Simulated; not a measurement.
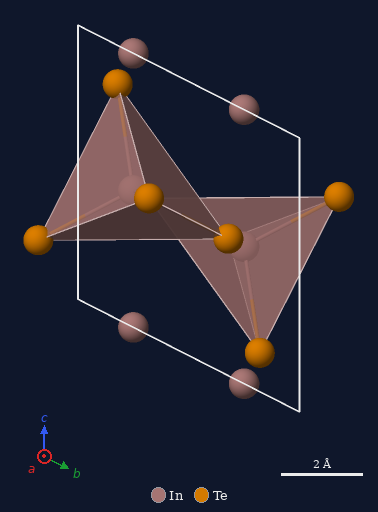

A crystal of InTe (built on the database_140 type), before the relaxation. The picture is a polyhedral view of the cell of the calculation, seen along the a axis.

Case: structure listed in a database for this formula (I4/mcm, No. 140).

Theory: DFT PBE, scalar-relativistic, plane waves, PAW.

Input file:
```yaml
crystal:
  lattice:
    - [-4.30882493, 4.30882493, 3.60053975]
    - [4.30882493, -4.30882493, 3.60053975]
    - [4.30882493, 4.30882493, -3.60053975]
  atoms:
    - { symbol: In, position: [0.75, 0.75, 0.0] }
    - { symbol: In, position: [0.25, 0.25, 0.0] }
    - { symbol: In, position: [0.25, 0.75, 0.5] }
    - { symbol: In, position: [0.75, 0.25, 0.5] }
    - { symbol: Te, position: [0.67917624, 0.17917625, 0.85835249] }
    - { symbol: Te, position: [0.17917625, 0.32082375, 0.5] }
    - { symbol: Te, position: [0.82082376, 0.67917624, 0.5] }
    - { symbol: Te, position: [0.32082375, 0.82082376, 0.14164751] }
basis:
  ecutwfc: 420
kpoints:
  mp_grid: { grid: [8, 8, 8] }
hamiltonian:
  xc: pbe
scf:
  occupations: { method: gaussian, width: 0.1 }
output:
  forces: true
  stress: true
  eigenvalues: true
relax:
  adjacent_minimum: "off"
  f_tol: 0.01
  max_steps: 80
  cell: { stress_tol: 0.05 }
```

Launched with:
```bash
dft run input.yaml --threads 1 --pin off --max-ram 2560MiB --backend cpu --events-out ev --progress --plain --runs-dir out
```

### Predict the outcome.

The largest moves relative to the cell, 0.032 Å, are those of Te5, Te6, Te7 and Te8. Te5 goes along [1 1 2]. In stays in place. The volume changes by +0.6 %, with a = b = c 7.078 → 7.090 Å (+0.2 %), γ 118.8° → 118.7°. Among the contacts that change: In3–Te5 2.830 → 2.861 Å. The space group stays I4/mcm (No. 140). Over 2 accepted moves (3 points after the start) the energy falls by 2.4 meV per atom. The largest force component goes from 0.18 to 0.0038 eV/Å. The pressure goes from 0.72 to −0.02 GPa. The SCF was repeated once at an unchanged geometry on a basis and grid sized afresh for the cell, which shifted the energy by less than 0.05 meV per atom at most.

Timing: the PBE cell relaxation behind this (8 atoms in its input) took 3.2 min (wall time) on one thread of Intel Xeon 6975P-C (Granite Rapids), with a peak memory of 1 GiB. The host was shared, so the time is rough. The program was a development build.
